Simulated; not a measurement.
**Geometry relaxation of HgTe**

The run: geometry relaxation of HgTe (F-43m, 2 atoms in the cell). Method and program: DFT, PBE, plane waves, PAW, Ueff = 40 eV on Te p, no spin polarisation.

The structure was made by swapping elements on the sites of another compound; it need not be a known phase. Some settings of this run were made unusual or wrong on purpose.

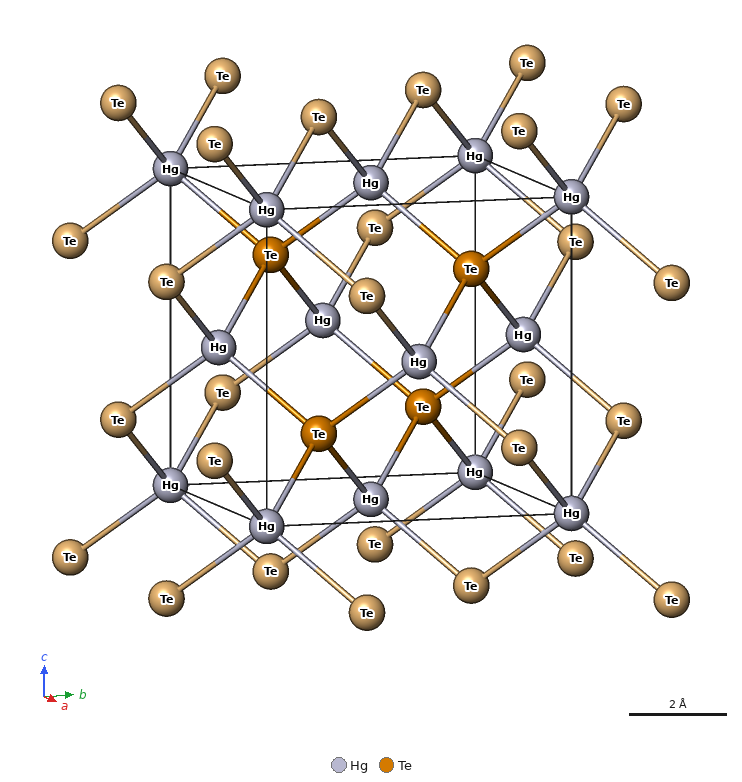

Figure 1. The starting structure (ball-and-stick view of the cell 4 times as large as that of the calculation, set on its symmetry axes, seen slightly off an axis; neighbours outside the cell are drawn fainter). Near neighbours in the crystal (not all of them lie inside the picture): Hg has 4 Te at 2.88 Å; Te has 4 Hg at 2.88 Å.

Outcome:

| quantity | value |
| --- | --- |
| outcome | converged |
| space group (tolerance 0.01 Å) | F-43m (216) |
| electrons treated | 36 |
| free energy | −20785.0456 eV |
| Fermi energy | 3.028 eV |
| gap on the k-point mesh | 5.25 eV |
| pressure | −0.01 GPa |
| final volume | 71.91 Å³ |
| largest force (length of the vector) at the end | under 0.001 eV/Å |
| final cell | a = 4.668 Å, b = 4.668 Å, c = 4.668 Å, α = 60.00°, β = 60.00°, γ = 60.00° |
| hardware | 1 thread of Arm Neoverse V2, 24 GiB of memory available, shared host |
| wall time | 45 s |
| peak memory | 0.45 GiB |

Diagnosis:

A setting was made wrong on purpose: an enormous or negative U (`hamiltonian.hubbard`). Such a U lies far outside the physical range. The program still converged; that alone doesn't make its numbers results for the intended system.

The input:
```yaml
crystal:
  lattice:
    - [0.0, 3.3250299014, 3.3250299014]
    - [3.3250299014, 0.0, 3.3250299014]
    - [3.3250299014, 3.3250299014, 0.0]
  atoms:
    - { symbol: Hg, position: [0.0, 0.0, 0.0] }
    - { symbol: Te, position: [0.25, 0.25, 0.25] }
basis:
  ecutwfc: 420
kpoints:
  mp_grid: { grid: [12, 12, 12] }
hamiltonian:
  xc: pbe
  hubbard: { sites: [{ species: Te, l: p, u_eff: 40.0 }] }
scf:
  occupations: { method: gaussian, width: 0.1 }
  max_iter: 60
output:
  forces: true
  eigenvalues: true
  stress: true
relax:
  adjacent_minimum: "off"
  f_tol: 0.01
  max_steps: 60
  cell: { stress_tol: 0.1 }
```

Launch command:
```bash
dft run input.yaml --threads 1 --pin off --max-ram 2560MiB --backend cpu --events-out ev --progress --plain --runs-dir out
```

The program's output:
```
The last accepted step is kept in [file] (removed where the run ends without a failure and the disk answers)
Hg: projections on atomic orbitals take those of the free atom [Kr 4d10 4f14] 5s2 5p6 5d10 6s2, of charge +0.00 (hamiltonian.pseudopotentials.projection_atoms); the dataset's partial waves leave at most 1.0e-4 of an orbital's norm unspanned inside its sphere
Te: projections on atomic orbitals take those of the free atom [Kr] 4d10 5s2 5p4, of charge +0.00 (hamiltonian.pseudopotentials.projection_atoms); the dataset's partial waves leave at most 7.8e-6 of an orbital's norm unspanned inside its sphere
Engine: dft, aarch64-unknown-linux-gnu
Pseudopotentials: kind: paw
Pseudopotential: Hg, paw, valence charge 20, recommended cutoff 420 eV (normal), Hg.paw
Pseudopotential: Te, paw, valence charge 16, recommended cutoff 420 eV (normal), Te.paw
Functional definition: PBE
  parameter kappa = 0.804
  parameter beta = 0.06672455060314922
  exchange = pbe_x(kappa = kappa, mu = beta*pi^2/3)
  correlation = pbe_c(beta = beta)
Crystal: 2 atoms, lattice volume = 73.522 Å³
Basis set: ecut = 420 eV, 1459 PW (Γ), exchange–correlation on 64×64×64 points (8 copies of the dense FFT grid, shifted against one another)
Bands: 22, of which v1, the nominal top of the filled ones, is band 18 counted from 1 (17 counted from 0)
Symmetry: 24 space group operations
Space group: F-43m (ITA 216), of the structure as read, at distance tolerance 4.2e-5 Å
k-points: 72 of 1728 (time reversal used)
Non-local potential: Hg, projectors of the file, l = 0: 3, l = 1: 2, l = 2: 2, l = 3: 1
Non-local potential: Te, projectors of the file, l = 0: 2, l = 1: 2, l = 2: 2, l = 3: 2
PAW form: soft (Blöchl's): semilocal exchange-correlation on the pseudo side does not see the compensation charge
PAW one-centre angular grid: Hg, 590 points (default); XC on 64 Gauss nodes
PAW one-centre angular grid: Te, 590 points (default); XC on 64 Gauss nodes
Initial density: superposition of atomic densities (chi_scale 0.1, normalization cell, long waves kept (reshape's long-wave potential 0.00 eV rms))
Initial wavefunctions: pseudopotential atomic-orbital guess
Functional: x = pbe(κ = 0.804, μ = 0.2195149727645171), c = pbe(β = 0.06672455060314922)
SCF iter   1: F=—  HF=-20776.204596 eV  |F-HF|=—  |Δ(HF+E_count)|=         —  Δρ=4.46e-2  dr2=3.22e0  ethr=3.10e-3  ⟨swp⟩=5.5  Hψ=7161  notcnv=0
preconditioner: auto → none  [insulator: Δε(μ)=3.574 eV  Ē_g=11.397 eV  σ=0.100 eV  W_gap=1.00  n_scr=14 (ndim 8)  ℏωp=18.4 eV  f_vac=0.195  D(μ)=0.00/eV (n_scr^D=0)  ε∞_Penn≈3.6]
SCF iter   2: F=—  HF=-20781.987820 eV  |F-HF|=—  |Δ(HF+E_count)|=    5.78e0  Δρ=2.69e-2  dr2=5.08e-1  ethr=3.10e-3  ⟨swp⟩=3.0  Hψ=3367  notcnv=0
SCF iter   3: F=—  HF=-20785.262031 eV  |F-HF|=—  |Δ(HF+E_count)|=    3.27e0  Δρ=2.83e-2  dr2=5.99e-1  ethr=1.41e-3  ⟨swp⟩=2.0  Hψ=3744  notcnv=0
SCF iter   4: F=—  HF=-20785.041710 eV  |F-HF|=—  |Δ(HF+E_count)|=   2.20e-1  Δρ=2.11e-3  dr2=3.13e-3  ethr=1.41e-3  ⟨swp⟩=3.0  Hψ=4078  notcnv=0
SCF iter   5: F=—  HF=-20785.040830 eV  |F-HF|=—  |Δ(HF+E_count)|=   8.80e-4  Δρ=3.48e-4  dr2=9.71e-5  ethr=8.70e-6  ⟨swp⟩=3.0  Hψ=3457  notcnv=0
SCF iter   6: F=—  HF=-20785.041022 eV  |F-HF|=—  |Δ(HF+E_count)|=   1.92e-4  Δρ=9.16e-5  dr2=4.86e-6  ethr=2.70e-7  ⟨swp⟩=2.0  Hψ=1980  notcnv=0
SCF iter   7: F=-20785.041028 eV  HF=-20785.041028 eV  |F-HF|=2.52e-8  |Δ(HF+E_count)|=   5.62e-6  Δρ=7.82e-6  dr2=3.02e-8  ethr=2.78e-10  ⟨swp⟩=5.6  Hψ=9069  notcnv=0
SCF 1 converged in 7 iterations: F = -20785.041028 eV  dr2 = 3.02e-8
  greatest PAW one-centre occupation: 1.000 electrons in one spin orbital (limit 2), on the Hg atom at site 0 (counted from 0), in its partial waves of l = 0
relax step   1: F+E_penalty+E_count = -20785.04102764 eV  Δ(F+E_penalty+E_count) = +0.000e0 eV  max|allowed force component| = 7.980e-17 eV/Å  Δτ_max = 0.0000 Å  P = -0.877 GPa  Ω = 73.522 Å³  (7 SCF iters, dr2 threshold 1.00e-7 eV, accepted)
Crystal: 2 atoms, lattice volume = 71.197 Å³
Basis set: ecut = 420 eV, 1411 PW (Γ), exchange–correlation on 64×64×64 points (8 copies of the dense FFT grid, shifted against one another)
Initial density: handed on by an earlier stage of this run
Initial wavefunctions: those handed on with the density
iter 1 solved again at ethr=1.57e-6 eV; its pass at ethr=3.10e-3 eV (dr2=5.66e-4 eV) is discarded
SCF iter   1: F=—  HF=-20785.045139 eV  |F-HF|=—  |Δ(HF+E_count)|=         —  Δρ=1.19e-3  dr2=6.15e-4  ethr=1.57e-6  ⟨swp⟩=2.0  Hψ=9149  notcnv=0
preconditioner: auto → none  [insulator: Δε(μ)=5.272 eV  Ē_g=15.913 eV  σ=0.100 eV  W_gap=1.00  n_scr=14 (ndim 8)  ℏωp=18.7 eV  f_vac=0.195  D(μ)=0.00/eV (n_scr^D=0)  ε∞_Penn≈2.4]
SCF iter   2: F=—  HF=-20785.045218 eV  |F-HF|=—  |Δ(HF+E_count)|=   7.92e-5  Δρ=5.20e-4  dr2=1.14e-4  ethr=1.57e-6  ⟨swp⟩=2.0  Hψ=1946  notcnv=0
SCF iter   3: F=—  HF=-20785.045279 eV  |F-HF|=—  |Δ(HF+E_count)|=   6.08e-5  Δρ=1.99e-4  dr2=1.42e-5  ethr=3.17e-7  ⟨swp⟩=2.0  Hψ=1944  notcnv=0
SCF iter   4: F=-20785.045284 eV  HF=-20785.045284 eV  |F-HF|=5.66e-8  |Δ(HF+E_count)|=   5.35e-6  Δρ=1.83e-5  dr2=9.76e-8  ethr=5.56e-10  ⟨swp⟩=5.8  Hψ=8440  notcnv=0
SCF 2 converged in 4 iterations: F = -20785.045284 eV  dr2 = 9.76e-8
relax step   2: F+E_penalty+E_count = -20785.04528402 eV  Δ(F+E_penalty+E_count) = -4.256e-3 eV  max|allowed force component| = 1.070e-17 eV/Å  Δτ_max = 0.0000 Å  P = +0.399 GPa  Ω = 71.197 Å³  energy of the carried Pulay correction = +5.056e-4 eV  (4 SCF iters, dr2 threshold 2.00e-7 eV, accepted)
Crystal: 2 atoms, lattice volume = 71.907 Å³
iter 1 solved again at ethr=3.41e-7 eV; its pass at ethr=3.10e-3 eV (dr2=1.23e-4 eV) is discarded
SCF iter   1: F=—  HF=-20785.045956 eV  |F-HF|=—  |Δ(HF+E_count)|=         —  Δρ=3.65e-4  dr2=6.11e-5  ethr=3.41e-7  ⟨swp⟩=3.0  Hψ=8722  notcnv=0
preconditioner: auto → none  [insulator: Δε(μ)=5.249 eV  Ē_g=15.875 eV  σ=0.100 eV  W_gap=1.00  n_scr=14 (ndim 8)  ℏωp=18.6 eV  f_vac=0.204  D(μ)=0.00/eV (n_scr^D=0)  ε∞_Penn≈2.4]
SCF iter   2: F=—  HF=-20785.045960 eV  |F-HF|=—  |Δ(HF+E_count)|=   4.47e-6  Δρ=1.55e-4  dr2=1.07e-5  ethr=1.70e-7  ⟨swp⟩=2.1  Hψ=2006  notcnv=0
SCF iter   3: F=—  HF=-20785.045966 eV  |F-HF|=—  |Δ(HF+E_count)|=   5.19e-6  Δρ=6.38e-5  dr2=1.42e-6  ethr=2.98e-8  ⟨swp⟩=2.0  Hψ=1970  notcnv=0
SCF iter   4: F=-20785.045966 eV  HF=-20785.045966 eV  |F-HF|=5.43e-9  |Δ(HF+E_count)|=   7.05e-7  Δρ=5.18e-6  dr2=8.68e-9  ethr=5.56e-10  ⟨swp⟩=4.0  Hψ=7968  notcnv=0
SCF 3 converged in 4 iterations: F = -20785.045966 eV  dr2 = 8.68e-9
relax step   3: F+E_penalty+E_count = -20785.04596623 eV  Δ(F+E_penalty+E_count) = -6.822e-4 eV  max|allowed force component| = 2.689e-17 eV/Å  Δτ_max = 0.0000 Å  P = -0.016 GPa  Ω = 71.907 Å³  energy of the carried Pulay correction = +3.482e-4 eV  (4 SCF iters, dr2 threshold 2.00e-7 eV, accepted)
Initial wavefunctions: pseudopotential atomic-orbital guess (no wavefunctions were taken with the density)
iter 1 solved again at ethr=5.51e-8 eV; its pass at ethr=3.10e-3 eV (dr2=1.98e-5 eV) is discarded
SCF iter   1: F=—  HF=-20785.045603 eV  |F-HF|=—  |Δ(HF+E_count)|=         —  Δρ=4.30e-5  dr2=2.23e-7  ethr=5.51e-8  ⟨swp⟩=4.4  Hψ=11991  notcnv=0
preconditioner: auto → none  [insulator: Δε(μ)=5.248 eV  Ē_g=15.874 eV  σ=0.100 eV  W_gap=1.00  n_scr=14 (ndim 8)  ℏωp=18.6 eV  f_vac=0.203  D(μ)=0.00/eV (n_scr^D=0)  ε∞_Penn≈2.4]
SCF iter   2: F=—  HF=-20785.045604 eV  |F-HF|=—  |Δ(HF+E_count)|=   4.56e-7  Δρ=1.98e-5  dr2=4.63e-8  ethr=6.19e-10  ⟨swp⟩=2.0  Hψ=2866  notcnv=0
SCF iter   3: F=—  HF=-20785.045604 eV  |F-HF|=—  |Δ(HF+E_count)|=   5.67e-8  Δρ=4.45e-6  dr2=4.52e-9  ethr=1.29e-10  ⟨swp⟩=2.0  Hψ=2015  notcnv=0
SCF iter   4: F=—  HF=-20785.045604 eV  |F-HF|=—  |Δ(HF+E_count)|=   1.77e-9  Δρ=8.30e-7  dr2=1.27e-10  ethr=1.26e-11  ⟨swp⟩=2.2  Hψ=2843  notcnv=0
SCF iter   5: F=-20785.045604 eV  HF=-20785.045604 eV  |F-HF|=3.64e-12  |Δ(HF+E_count)|=  1.71e-10  Δρ=1.89e-7  dr2=6.79e-12  ethr=1.00e-12  ⟨swp⟩=5.2  Hψ=6207  notcnv=0
SCF 4 converged in 5 iterations: F = -20785.045604 eV  dr2 = 6.79e-12
relax step   4: F+E_penalty+E_count = -20785.04560396 eV  Δ(F+E_penalty+E_count) = +3.623e-4 eV  max|allowed force component| = 2.371e-17 eV/Å  Δτ_max = 0.0000 Å  P = -0.015 GPa  Ω = 71.907 Å³  stress off target by 1.48e-2 GPa  SCF on the basis re-selected at this cell (its energy is not comparable with the rows above)  (5 SCF iters)
```

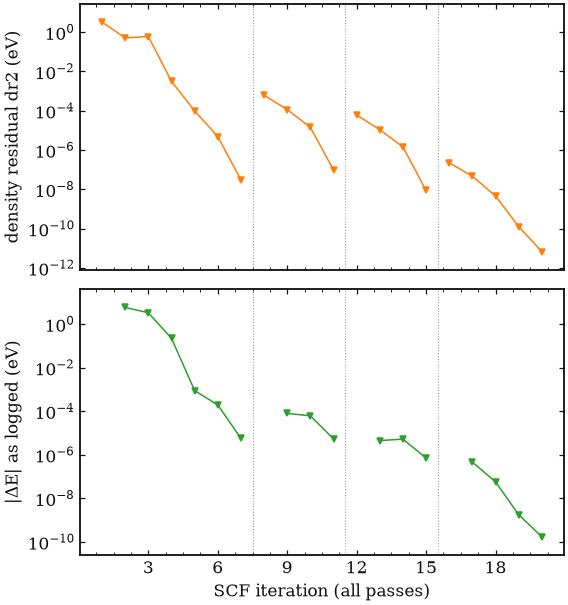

Figure 2. Convergence of the self-consistent field: density residual dr2 and size of the energy change against the SCF iteration. The dotted lines part the SCF passes of the relaxation: geometry steps, rejected trials and re-solves on a re-selected basis. The passes take 7, 4, 4 and 5 iterations.

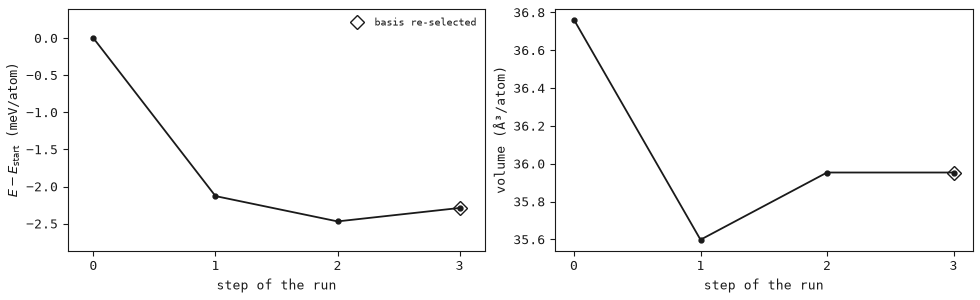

Figure 3. Progress of the relaxation, step by step (the first geometry is step 0 here and step 1 in the log).

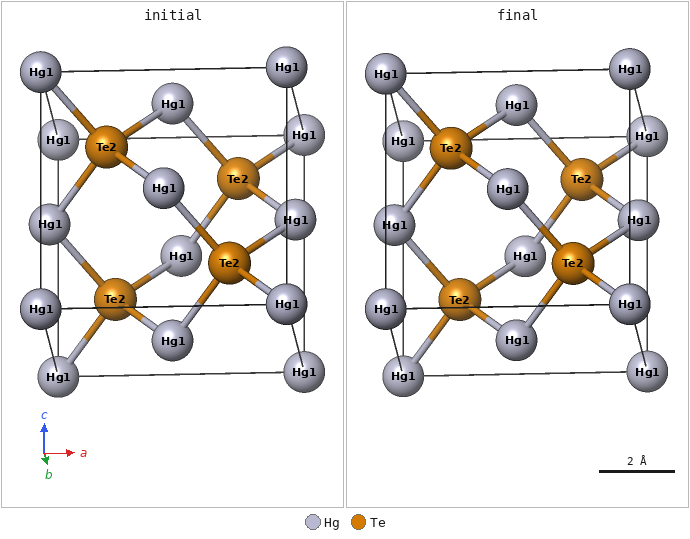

Figure 4. Before (left) and after (right) the relaxation, at one scale (ball-and-stick view of the cell 4 times as large as that of the calculation, set on its symmetry axes, seen at an oblique angle). The atoms keep their places relative to the cell (all moves are under 0.005 Å). The drawn cell changes as follows: a = b = c 6.650 → 6.601 Å (−0.7 %); the volume changes by −2.2 %. Among the contacts that change: Hg1–Te2 2.880 → 2.858 Å. The space group stays F-43m (No. 216). Over 2 geometry steps the energy falls by 2.5 meV per atom. All forces vanish by symmetry, so only the cell relaxes. Pressure: −0.88 GPa at the start and −0.01 GPa at the end. A last SCF at the same geometry on a re-selected plane-wave basis shifts the energy by +0.2 meV per atom. (Atoms are counted from 1 in the order of the input.)

```
basis re-selected at this cell: Δ(F+E_penalty+E_count) = +3.623e-4 eV, ΔP = +0.001 GPa vs the last step (what re-selecting the basis moved, of the pressure what is left beyond the Pulay correction that the steps carried, after the strain that the cell walked since its last selection, with what the two solves' SCF thresholds leave and, on support functions, any second-order correction that the steps lacked; it is no measure of the basis error at this ecutwfc). This SCF's stress stands 1.48e-2 GPa from its target on what of the cell is left free (relax.cell.stress_tol is 1.00e-1 GPa) and its largest allowed force component is 2.37e-17 eV/Å (relax.f_tol is 1.00e-2 eV/Å): within both
SCF converged after 5 iterations
Free energy (F): -20785.045604 eV
Harris-Foulkes:  -20785.045604 eV  (|F-HF|=3.64e-12)
Internal energy: -20785.045604 eV  (E = F + TS)
E sigma→0 (E₀):  -20785.045604 eV
Fermi energy:    3.027569 eV
--- Per-component energies (eV) ---
  E_band       = -904.491195
  E_kinetic    = 784.504098
  E_local      = -4938.680596  (includes V_loc(G=0)·N_el)
  E_nonlocal   = -231.047634
  E_hartree    = 2388.685942
  E_xc         = -342.017218
  E_vxc        = -362.969903  (∫ρ·V_xc dr)
  E_hubbard    = 2.515461  (on-site DFT+U / exact-exchange correction)
  E_vhub       = -112.398550  (the Hubbard potential's part of the band-sum identity)
  E_paw        = -14608.706227  (= ΣΔE_a)
  E_vpaw       = -821.271217  (= ΣTr[D̂ρ^β])
  E_aug_tail   = 0.000740  (compensation charges beyond the density's cutoff)
  E_ewald      = -3840.300170
  E_smearing   = -0.000000  (= −TS)
  E_closure    = 0.000000  (closes the sum)
  Σ components = -20785.045604   (vs F -20785.045604, Δ=0.00e0)
--- Forces (eV/Å), atoms counted from 1 ---
  atom   1  Hg     0.00000000     0.00000000     0.00000000
  atom   2  Te    -0.00000000     0.00000000     0.00000000
  max |Σ_I F_I| component: 8.21e-17 eV/Å
--- Stress (GPa, compression-positive) ---
       -0.014832      -0.000000      -0.000000
       -0.000000      -0.014832       0.000000
       -0.000000       0.000000      -0.014832
  P = ⅓ Tr σ = -0.0148 GPa (-0.148 kbar)
--- Band table (eV; the first three rows and the last of 72) ---
  k-point 0: bands = ["-109.1346", "-57.6465", "-57.6465", "-57.6465", "-25.7132", "-25.7132", "-25.7132", "-25.6951", "-25.6951", "-10.9211", "-10.9211", "-10.9211", "-2.6657", "-0.9126", "-0.9126", "-0.4398", "-0.4398", "-0.4398", "6.6764", "11.7219", "11.7219", "11.7219"]
  k-point 1: bands = ["-109.1423", "-57.6477", "-57.6477", "-57.6474", "-25.7133", "-25.7132", "-25.7132", "-25.6950", "-25.6950", "-11.1051", "-10.9564", "-10.9564", "-2.6169", "-0.9138", "-0.9138", "-0.4538", "-0.4538", "-0.4107", "6.6683", "11.6562", "11.8096", "11.8096"]
  k-point 2: bands = ["-109.1617", "-57.6508", "-57.6508", "-57.6503", "-25.7134", "-25.7132", "-25.7132", "-25.6950", "-25.6950", "-11.5857", "-11.0504", "-11.0504", "-2.5127", "-0.9158", "-0.9158", "-0.4909", "-0.4909", "-0.3402", "6.6016", "11.7935", "12.0268", "12.0268"]
  k-point 71: bands = ["-109.2512", "-57.6902", "-57.6866", "-57.6339", "-25.7136", "-25.7130", "-25.7128", "-25.6959", "-25.6947", "-12.9104", "-12.4732", "-11.6927", "-2.2467", "-0.9477", "-0.9351", "-0.8622", "-0.7326", "0.4029", "6.2219", "12.2189", "12.8697", "14.0408"]
Occupation matrices written to [file]
--- Relaxed structure (3 steps of the walk, 3 accepted, 1 SCFs on fresh bases) ---
  F+E_penalty+E_count = -20785.04560396 eV   max|allowed force component| = 2.371e-17 eV/Å   (the final SCF, on the basis selected at the relaxed cell)
  cell:  # Å, volume = 71.9075 Å³
    - [1.019074406579118e-34, 3.300512493736174, 3.300512493736174]
    - [3.300512493736174, 3.821529024671693e-33, 3.300512493736174]
    - [3.300512493736174, 3.300512493736174, 5.044418312566635e-33]
  atoms:
    - { symbol: Hg, position: [-9.448556298573075e-34, 7.445414094788745e-34, 9.158945377544017e-34] }
    - { symbol: Te, position: [0.25, 0.25, 0.25] }
```

Trajectory as extended XYZ (Å, eV, eV/Å), 4 frames, from step=1 to step=4:
```
2
Lattice="0.0000 3.3250 3.3250 3.3250 0.0000 3.3250 3.3250 3.3250 0.0000" Properties=species:S:1:pos:R:3:forces:R:3 step=1 energy=-20785.04103 pressure_GPa=-0.88
Hg    0.0000    0.0000    0.0000    0.0000   0.0000   0.0000
Te    1.6625    1.6625    1.6625    0.0000   0.0000   0.0000
2
Lattice="0.0000 3.2896 3.2896 3.2896 0.0000 3.2896 3.2896 3.2896 0.0000" Properties=species:S:1:pos:R:3:forces:R:3 step=2 energy=-20785.04528 pressure_GPa=0.40
Hg    0.0000    0.0000    0.0000    0.0000   0.0000   0.0000
Te    1.6448    1.6448    1.6448    0.0000   0.0000   0.0000
2
Lattice="0.0000 3.3005 3.3005 3.3005 0.0000 3.3005 3.3005 3.3005 0.0000" Properties=species:S:1:pos:R:3:forces:R:3 step=3 energy=-20785.04597 pressure_GPa=-0.02
Hg    0.0000    0.0000    0.0000    0.0000   0.0000   0.0000
Te    1.6503    1.6503    1.6503    0.0000   0.0000   0.0000
2
Lattice="0.0000 3.3005 3.3005 3.3005 0.0000 3.3005 3.3005 3.3005 0.0000" Properties=species:S:1:pos:R:3:forces:R:3 step=4 energy=-20785.04560 pressure_GPa=-0.01
Hg    0.0000    0.0000    0.0000    0.0000   0.0000   0.0000
Te    1.6503    1.6503    1.6503    0.0000   0.0000   0.0000
```
